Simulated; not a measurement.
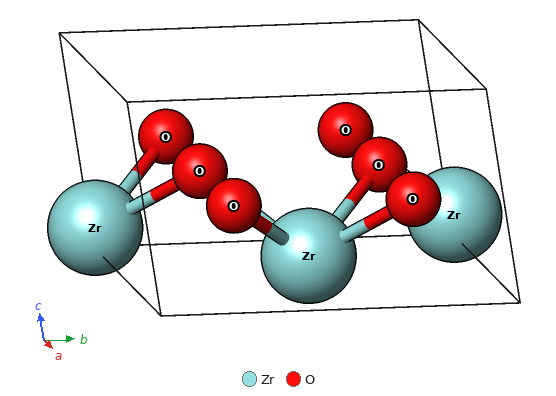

Ball-and-stick drawing of the structure, looking slightly off an axis. The lines enclose the conventional unit cell; boundary atoms appear with their images.

Read off the composition.

ZrO$_{2}$. The cell holds 2 Zr, 4 O, counting shared atoms by their share.

Identify the Bravais lattice.

Base-centred monoclinic.

State the space group and its number.

Cm (No. 8), with Zr on 2a and O on 4b.

The structure was taken from a structure as deposited in the Crystallography Open Database. The cell was then strained or its atoms displaced on purpose. The program was used for an electronic-structure calculation on it.

At this level of theory the run's own cell isn't at rest (compressed, at 12 GPa and force components up to 2.4 eV/Å), so its distances can differ from those at equilibrium, the more so the softer the solid.

The PBE single point behind this (3 atoms in its input) took 3.2 s of wall time on 2 threads of Arm Neoverse V2, with a peak memory of 0.37 GiB. The host was shared, so the time is rough. The program was a development build.
